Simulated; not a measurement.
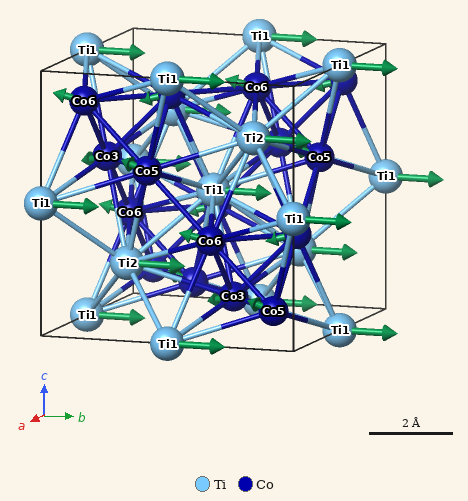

Phonons of solid TiCo$_{2}$, at the zone centre. The optical levels lie at 13i (×3), 163 (×3), 211 (×2), 242 (×3), 312 (×3), 407 cm⁻¹. One mode is drawn. The green arrows are the displacements of the atoms (eigenvector over the root of the mass), of arbitrary overall length and sign. Style: ball-and-stick. Shown: the conventional cell (4 times the calculation's cell), slightly off an axis. Lengths and directions refer to the drawn axes.

Theory: DFT LDA, scalar-relativistic, plane waves, PAW. (plane-wave cutoff 420 eV; k-point mesh 10 × 10 × 10; occupations fermi dirac; smearing width 0.15 eV; no spin polarisation)

The frequencies depend somewhat on the k-mesh and the smearing.

> Which of these frequencies is the drawn mode's?

The level at 163 cm⁻¹. This is the T₁u mode (triply degenerate; one member of the set is drawn), optical level 2 of 6, counted from below, infrared-active by symmetry. The kinetic energy is shared as Ti 69 %, Co 31 %. In this calculation the crystal has no gap, so free carriers would screen its infrared response.

Limits of the set-up: an element that often carries a moment was run without spin polarisation.

A run of the LDA phonon calculation behind this took 3.2 min of wall time on 2 threads of virtual AMD Turin (Zen 5), with a peak memory of 3.7 GiB. The command was `dft run input.yaml --threads 2 --pin off --max-ram 6144MiB --backend cpu --events-out ev --progress --plain --runs-dir out`. The host was shared, so the time is rough. The program was a development build.
